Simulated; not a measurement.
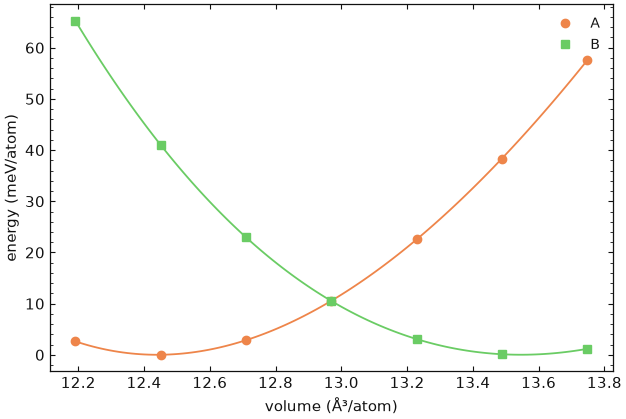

The figure compares two calculations of the energy against volume, each curve from its own zero. The first is for CdO, space group Fm-3m (No. 225).

The cell holds 2 atoms.

Method: plane-wave DFT, no spin polarisation; energies at scaled volumes of the given cell, shape and fractions fixed, counted from the fit's minimum, third-order Birch-Murnaghan fit. Level: LDA.

k mesh 10×10×10; occupations Fermi–Dirac; smearing width 0.05 eV; potentials built-in PAW; wave cutoff 420 eV; density cutoff 1680 eV.

In the second, the level changes from LDA to PBE.

**Which of A and B is the second calculation, and what did the change do?**

B. The equilibrium volume rises from 12.44 to 13.55 Å³/atom (+8.9 %) and the bulk modulus falls from 162 to 126 GPa (−22 %). As usual, the local density approximation binds more tightly than this gradient-corrected functional.

V0 and the bulk modulus come from third-order Birch–Murnaghan fits.

Cost: 16 timed runs behind this (inputs of 2 atoms) took 0.88 to 7.8 s of wall time each (median 1.2 s), on one thread of Intel Xeon at 2.3 GHz. The hosts were shared, and the program was a development build.
